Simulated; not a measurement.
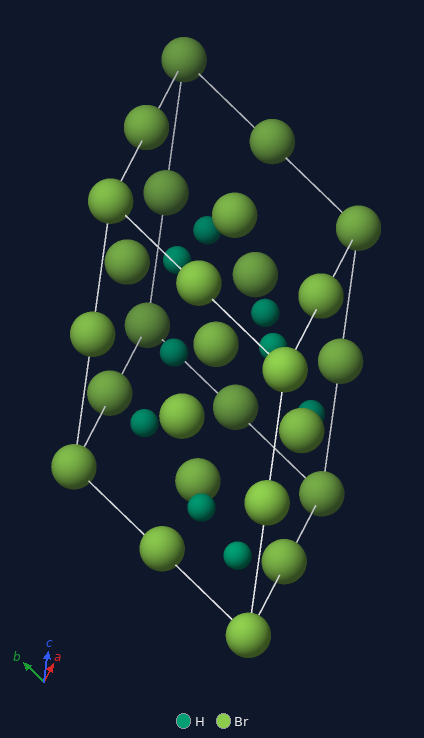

Structure drawing (spheres-only), viewed from a general direction. One unit cell is framed, with atoms on its boundary repeated. Cell: a = 8.409 Å, b = 8.409 Å, c = 8.409 Å, α = 60.00°, β = 60.00°, γ = 60.00°.

Characterise what is shown.

Composition: HBr. Its symmetry is the lowest possible, P1. In the cell are 8 H, 8 Br, which makes 8 formula units.

Its origin is a structure as deposited in the Crystallography Open Database. The cell is a frame of a molecular-dynamics run on it. It went into a calculation with the program.

At this level of theory the cell isn't at rest (forces up to 3.3 eV/Å), so its distances can differ from those at equilibrium, the more so the softer the solid.
